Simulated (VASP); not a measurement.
## AlP: dielectric calculation

The run: dielectric calculation of AlP (F-43m, 2 atoms in the cell). Method and program: Kohn-Sham DFT of a periodic cell, LDA, VASP PAW LDA potentials, recommended, no spin polarisation (VASP 6.6.1).

The structure derives from an entry of the Crystallography Open Database. It belongs to a series of runs on one base structure; here: grid = ENCUT=520 k=12x12x12 EDIFF=1e-08 PREC=Accurate LREAL=False SIGMA=0.01.

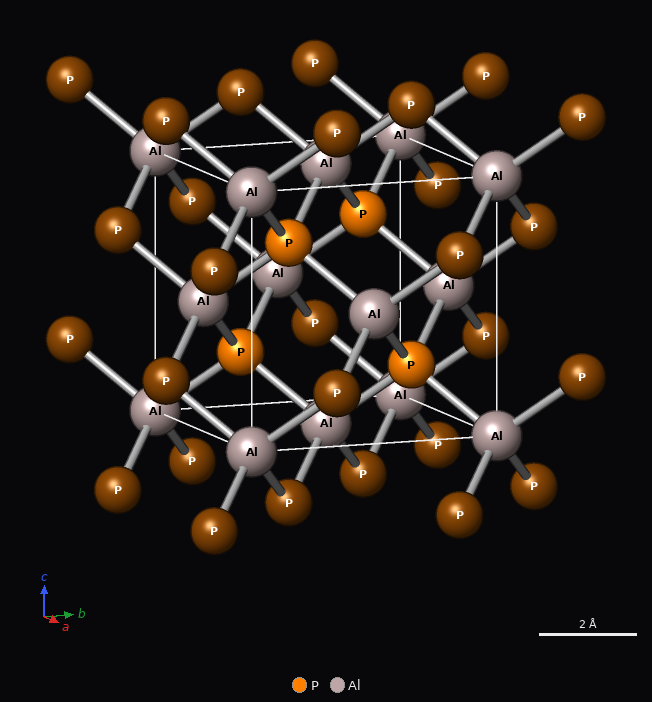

Figure 1. The structure (ball-and-stick view of the cell 4 times as large as that of the calculation, set on its symmetry axes, seen slightly off an axis; neighbours outside the cell are drawn fainter). Near neighbours in the crystal (not all of them lie inside the picture): P has 4 Al at 2.36 Å; Al has 4 P at 2.36 Å.

### Key numbers

| quantity | value |
| --- | --- |
| outcome | converged |
| space group (tolerance 0.01 Å) | F-43m (216) |
| electrons treated | 8 |
| Fermi energy of the self-consistent step | 4.543 eV |
| gap on the k-point mesh | 1.43 eV |
| ε∞ (xx, yy, zz) | 8.37, 8.37, 8.37 |
| hardware | 1 thread of Intel Xeon (Granite Rapids), 192 GiB of memory available, shared host |
| wall time | 3.3 min |
| peak memory | 0.35 GiB |

### Notes

Settings chosen away from the usual ones: grid = ENCUT=520 k=12x12x12 EDIFF=1e-08 PREC=Accurate LREAL=False SIGMA=0.01. The settings depart from the standard set-up of this series, which can bear on the numbers.

### INCAR
```
ALGO     = Normal         # electronic algorithm
EDIFF    = 1E-8           # SCF threshold, eV
ENCUT    = 520            # plane-wave cutoff, eV
GGA      = CA             # functional
ISIF     = 2              # what is computed and relaxed
ISMEAR   = 0              # smearing method
LASPH    = T              # aspherical terms in the spheres
LCHARG   = F              # write CHGCAR
LEPSILON = T              # dielectric tensor by DFPT
LREAL    = F              # projectors in reciprocal space
LWAVE    = F              # write WAVECAR
NELM     = 100            # most SCF steps
PREC     = Accurate       # precision mode
SIGMA    = 0.01           # smearing width, eV
```

### KPOINTS
```
k-points
0
Gamma
  12 12 12
```

### POSCAR
```
AlP
1.0
    0.0000000000      2.7255000000      2.7255000000
    2.7255000000      0.0000000000      2.7255000000
    2.7255000000      2.7255000000      0.0000000000
P Al
1 1
Direct
    0.7500000000      0.7500000000      0.7500000000
    0.0000000000      0.0000000000      0.0000000000
```

Launched with:
```bash
cat potpaw_LDA.64/P/POTCAR potpaw_LDA.64/Al/POTCAR > POTCAR
mpirun -np 1 vasp_std > vasp.out
```

### OSZICAR
```
N       E                     dE             d eps       ncg     rms          rms(c)
DAV:   1     0.102623144949E+02    0.10262E+02   -0.31802E+03  1184   0.760E+02
DAV:   2    -0.113218124444E+02   -0.21584E+02   -0.20953E+02  1600   0.907E+01
DAV:   3    -0.118429547859E+02   -0.52114E+00   -0.52114E+00  1480   0.185E+01
DAV:   4    -0.118452274911E+02   -0.22727E-02   -0.22727E-02  1896   0.135E+00
DAV:   5    -0.118452292853E+02   -0.17943E-05   -0.17943E-05  1536   0.345E-02    0.465E+00
DAV:   6    -0.114827889885E+02    0.36244E+00   -0.83772E-01  1240   0.419E+00    0.292E+00
DAV:   7    -0.114178673382E+02    0.64922E-01   -0.23923E-01  1616   0.238E+00    0.146E+00
DAV:   8    -0.114126856415E+02    0.51817E-02   -0.16554E-02  1296   0.774E-01    0.193E-01
DAV:   9    -0.114125867202E+02    0.98921E-04   -0.77265E-04  1584   0.191E-01    0.681E-02
DAV:  10    -0.114126010832E+02   -0.14363E-04   -0.38399E-05  1496   0.411E-02    0.182E-02
[... 91 further cycles ...]
RMM:   3    -0.853023290248E+00    0.60132E-01   -0.62076E-02  7265   0.126E+00    0.745E-01
RMM:   4    -0.869410548912E+00   -0.16387E-01   -0.41076E-02  7362   0.108E+00    0.201E-01
RMM:   5    -0.883178099529E+00   -0.13768E-01   -0.19260E-03  7361   0.310E-01    0.413E-02
RMM:   6    -0.883623767818E+00   -0.44567E-03   -0.10275E-04  7676   0.654E-02    0.204E-02
RMM:   7    -0.883979693654E+00   -0.35593E-03   -0.12308E-05  7854   0.204E-02    0.534E-03
RMM:   8    -0.884006957983E+00   -0.27264E-04   -0.27256E-06  7667   0.932E-03    0.387E-04
RMM:   9    -0.884003587281E+00    0.33707E-05   -0.93727E-08  8028   0.206E-03    0.370E-04
RMM:  10    -0.884010471328E+00   -0.68840E-05   -0.28876E-07  8079   0.331E-04    0.131E-04
RMM:  11    -0.884008687495E+00    0.17838E-05    0.14330E-07  5713   0.712E-05    0.333E-05
RMM:  12    -0.884009062369E+00   -0.37487E-06    0.95656E-08  4685   0.638E-05    0.618E-06
```

### Parts of OUTCAR
```
EDIFF = 1E-8
   ENCUT = 520
   GGA = CA
   ISIF = 2
   ISMEAR = 0
   LASPH = T
   LEPSILON = T
   LREAL = F
   NELM = 100
   PREC = Accurate

 Found     72 irreducible k-points:

 Following reciprocal coordinates:
            Coordinates               Weight
  0.000000  0.000000  0.000000      1.000000
  0.083333  0.000000  0.000000      8.000000
  0.166667  0.000000  0.000000      8.000000
  0.250000  0.000000  0.000000      8.000000
  0.333333  0.000000  0.000000      8.000000
  0.416667  0.000000  0.000000      8.000000
   k-points           NKPTS =     72   k-points in BZ     NKDIM =     72   number of bands    NBANDS=      8
   number of dos      NEDOS =    301   number of ions     NIONS =      2
   total plane-waves  NPLWV =  27000
   dimension x,y,z NGX =    30 NGY =   30 NGZ =   30
   dimension x,y,z NGXF=    60 NGYF=   60 NGZF=   60
   ions per type =               1   1
   NGX,Y,Z   is equivalent  to a cutoff of  12.94, 12.94, 12.94 a.u.
   NGXF,Y,Z  is equivalent  to a cutoff of  25.88, 25.88, 25.88 a.u.
 SYSTEM =  unknown system
   PREC   = accura    normal or accurate (medium, high low for compatibility)
   ISTART =      0    job   : 0-new  1-cont  2-samecut
   ICHARG =      2    charge: 1-file 2-atom 10-const
   ISPIN  =      1    spin polarized calculation?
   LNONCOLLINEAR =      F non collinear calculations
   LSORBIT =      F    spin-orbit coupling
   LASPH  =      T    aspherical Exc in radial PAW
   ENCUT  =  520.0 eV  38.22 Ry    6.18 a.u.   7.17  7.17  7.17*2*pi/ulx,y,z
   NELM   =    100;   NELMIN=  2; NELMDL= -5     # of ELM steps
   EDIFF  = 0.1E-07   stopping-criterion for ELM
   LREAL  =      F    real-space projection
   EDIFFG = 0.1E-06   stopping-criterion for IOM
   NSW    =      0    number of steps for IOM
   IBRION =     -1    ionic relax: 0-MD 1-quasi-New 2-CG
   NFREE  =      0    steps in history (QN), initial steepest desc. (CG)
   ISIF   =      2    stress and relaxation
   ISYM   =      2    0-nonsym 1-usesym 2-fastsym
   POTIM  = 0.5000    time-step for ionic-motion
   TEBEG  =    0.0;   TEEND  =   0.0 temperature during run
   PSTRESS=    0.0 pullay stress
   NELECT =       8.0000    total number of electrons
   NUPDOWN=      -1.0000    fix difference up-down
   EMIN   =  10.00;   EMAX   =-10.00  energy-range for DOS
   EFERMI =   0.00;   METHOD = LEGACY
   ISMEAR =     0;   SIGMA  =   0.01  broadening in eV -4-tet -1-fermi 0-gaus
   EFERMI_NEDOS =   21; number of points for ismear=-14 and -15
   IALGO  =     38    algorithm
   IMIX   =      4    mixing-type and parameters
     AMIX     =   0.40;   BMIX     =  1.00
     AMIX_MAG =   1.60;   BMIX_MAG =  1.00
  volume/ion in A,a.u.               =      20.25       136.63
  Fermi-wavevector in a.u.,A,eV,Ry     =   0.953488  1.801831 12.369596  0.909140
  Thomas-Fermi vector in A             =   2.082148
   LORBIT       =      0    0 simple, 1 ext, 2 COOP (PROOUT), +10 PAW based schemes
   GGA     = CA    functional components
   LHFCALC =     F    Hartree Fock is set to
   AEXX    =    0.0000 exact exchange contribution
   IVDW    =     0    specifies the selected vdW correction
   LEPSILON=     T    determine dielectric tensor
   LRPA    =     F    only Hartree local field effects (RPA)
 non-spin polarized calculation
 Gauss-broadening in eV      SIGMA  =   0.01
  energy-cutoff  :      520.00
  volume of cell :       40.49
 maximum number of plane-waves:      1113
 NGX is ok and might be reduce to    30
   NGX = 15   NGY = 15   NGZ = 15

--------------------------------------- Ionic step        1  -------------------------------------------

 number of electron       7.9999999 magnetization

 E-fermi :   4.5430     XC(G=0):  -9.4681     alpha+bet :-11.5395

 val. band max:        4.4950051642   @ k =   0.0000   0.0000   0.0000
 cond. band min:       5.9279867479   @ k =   0.5000   0.5000   0.0000
 fundamental gap:      1.4329815837
 Fermi energy:         4.5429966528

 k-point     1 :       0.0000    0.0000    0.0000
  band No.  band energies     occupation
      1      -7.0386      2.00000
      2       4.4950      2.00000
      3       4.4950      2.00000
      4       4.4950      2.00000
      5       7.6561      0.00000
      6       8.9750      0.00000
      7       8.9750      0.00000
      8       8.9750      0.00000

 k-point     2 :       0.0833    0.0000    0.0000
  band No.  band energies     occupation
      1      -6.9606      2.00000
      2       3.8479      2.00000
      3       4.4235      2.00000
      4       4.4235      2.00000
      5       8.0121      0.00000
      6       9.1147      0.00000
      7       9.1147      0.00000
      8       9.1165      0.00000

 k-point     3 :       0.1667    0.0000    0.0000
  band No.  band energies     occupation
      1      -6.7320      2.00000
      2       2.5910      2.00000
      3       4.2488      2.00000
      4       4.2488      2.00000
      5       8.0017      0.00000
      6       9.4122      0.00000
      7       9.4122      0.00000
      8      10.0506      0.00000

 k-point     4 :       0.2500    0.0000    0.0000
  band No.  band energies     occupation
      1      -6.3727      2.00000
      2       1.2762      2.00000
      3       4.0466      2.00000
      4       4.0466      2.00000
      5       7.6990      0.00000
      6       9.5660      0.00000
      7       9.5660      0.00000
      8      11.3078      0.00000

 k-point     5 :       0.3333    0.0000    0.0000
  band No.  band energies     occupation
      1      -5.9305      2.00000
      2       0.1019      2.00000
      3       3.8742      2.00000
      4       3.8742      2.00000
      5       7.4215      0.00000
      6       9.4605      0.00000
      7       9.4605      0.00000
      8      12.2795      0.00000

 k-point     6 :       0.4167    0.0000    0.0000
  band No.  band energies     occupation
      1      -5.5148      2.00000
      2      -0.7681      2.00000
      3       3.7624      2.00000
      4       3.7624      2.00000
      5       7.2421      0.00000
      6       9.2969      0.00000
      7       9.2969      0.00000
      8      12.5683      0.00000

 [... further k-points ...]

  FORCE on cell =-STRESS in cart. coord.  units (eV):
  Direction    XX          YY          ZZ          XY          YZ          ZX
  --------------------------------------------------------------------------------------
  -------------------------------------------------------------------------------------
  Total       -0.1991547     -0.1991547     -0.1991547      0.0000000      0.0000000      0.0000000
  in kB       -7.8801153     -7.8801153     -7.8801153      0.0000000      0.0000000      0.0000000
  external PRESSURE =      -7.8801153 kB  Pullay stress =       0.0000000 kB

 VOLUME and BASIS-vectors are now :
 -----------------------------------------------------------------------------
  energy-cutoff  :      520.00
  volume of cell :       40.49
      direct lattice vectors                 reciprocal lattice vectors
     0.000000000  2.725500000  2.725500000    -0.183452578  0.183452578  0.183452578
     2.725500000  0.000000000  2.725500000     0.183452578 -0.183452578  0.183452578
     2.725500000  2.725500000  0.000000000     0.183452578  0.183452578 -0.183452578

 POSITION                                       TOTAL-FORCE (eV/Angst)
 -----------------------------------------------------------------------------------
      4.08825      4.08825      4.08825        -0.000000     -0.000000      0.000000
      0.00000      0.00000      0.00000         0.000000      0.000000     -0.000000
 -----------------------------------------------------------------------------------
    total drift:                                0.000000      0.000000      0.000000

  FREE ENERGIE OF THE ION-ELECTRON SYSTEM (eV)
  ---------------------------------------------------
  free  energy   TOTEN  =       -11.4126027937 eV

  energy  without entropy=      -11.4126027937  energy(sigma->0) =      -11.41260279

 HEAD OF MICROSCOPIC STATIC DIELECTRIC TENSOR (INDEPENDENT PARTICLE, excluding Hartree and local field effects)
 ------------------------------------------------------
           9.163312     0.000000    -0.000000
           0.000000     9.163312     0.000000
           0.000000     0.000000     9.163312
 ------------------------------------------------------

 Free energy of the ion-electron system (eV)
  ---------------------------------------------------
  ---------------------------------------------------
  free energy    TOTEN  =        -0.88400902 eV

  energy without entropy =       -0.88400902

------------------------ aborting loop because EDIFF is reached ----------------------------------------

--------------------------------------- Ionic step        2  -------------------------------------------

------------------------ aborting loop because EDIFF is reached ----------------------------------------

--------------------------------------- Ionic step        3  -------------------------------------------

 Free energy of the ion-electron system (eV)
  ---------------------------------------------------
  ---------------------------------------------------
  free energy    TOTEN  =        -0.88400906 eV

  energy without entropy =       -0.88400906

------------------------ aborting loop because EDIFF is reached ----------------------------------------

 PIEZOELECTRIC TENSOR FIELD DIRECTION 3  (e Angst)
 -----------------------------------------------------------------------------
    -0.00098  1.71616  0.00000           (  0.00000 -0.02625  0.00000)
     1.71616 -0.00098  0.00000           ( -0.02625  0.00000  0.00000)
     0.00000  0.00000 -0.00024           (  0.00000  0.00000  0.00000)

 PIEZOELECTRIC TENSOR FIELD DIRECTION 3  (C/m^2)
 -----------------------------------------------------------------------------
    -0.00039  0.67905  0.00000
     0.67905 -0.00039  0.00000
     0.00000  0.00000 -0.00010

 MACROSCOPIC STATIC DIELECTRIC TENSOR (including local field effects in DFT)
 ------------------------------------------------------
           8.368982    -0.000000    -0.000000
          -0.000000     8.368982     0.000000
           0.000000     0.000000     8.368982
 ------------------------------------------------------

 PIEZOELECTRIC TENSOR (including local field effects)  for field in x, y, z        (e  Angst)
          XX          YY          ZZ          XY          YZ          ZX
  --------------------------------------------------------------------------------
  x     0.00000     0.00000     0.00000     0.00000     1.71784     0.00000
  y     0.00000     0.00000     0.00000     0.00000     0.00000     1.71784
  z    -0.00000    -0.00000     0.00000     1.71784     0.00000     0.00000

 PIEZOELECTRIC TENSOR (including local field effects)  for field in x, y, z        (C/m^2)
          XX          YY          ZZ          XY          YZ          ZX
  --------------------------------------------------------------------------------
  x     0.00000     0.00000     0.00000     0.00000     0.67971     0.00000
  y     0.00000     0.00000     0.00000     0.00000     0.00000     0.67971
  z    -0.00000    -0.00000     0.00000     0.67971     0.00000     0.00000

 BORN EFFECTIVE CHARGES (including local field effects) (in |e|, cummulative output)
 ---------------------------------------------------------------------------------
 ion    1
    1    -2.21973     0.00000     0.00000
    2     0.00000    -2.21973     0.00000
    3     0.00000     0.00000    -2.21973
 ion    2
    1     2.21973     0.00000    -0.00000
    2     0.00000     2.21973     0.00000
    3    -0.00000    -0.00000     2.21973
```

### CONTCAR
```
AlP
   1.00000000000000
     0.0000000000000000    2.7254999999999998    2.7254999999999998
     2.7254999999999998    0.0000000000000000    2.7254999999999998
     2.7254999999999998    2.7254999999999998    0.0000000000000000
  P               Al
     1     1
Direct
     0.7500000000000000    0.7500000000000000    0.7500000000000000
     0.0000000000000000    0.0000000000000000    0.0000000000000000

  0.00000000E+00  0.00000000E+00  0.00000000E+00
  0.00000000E+00  0.00000000E+00  0.00000000E+00
```
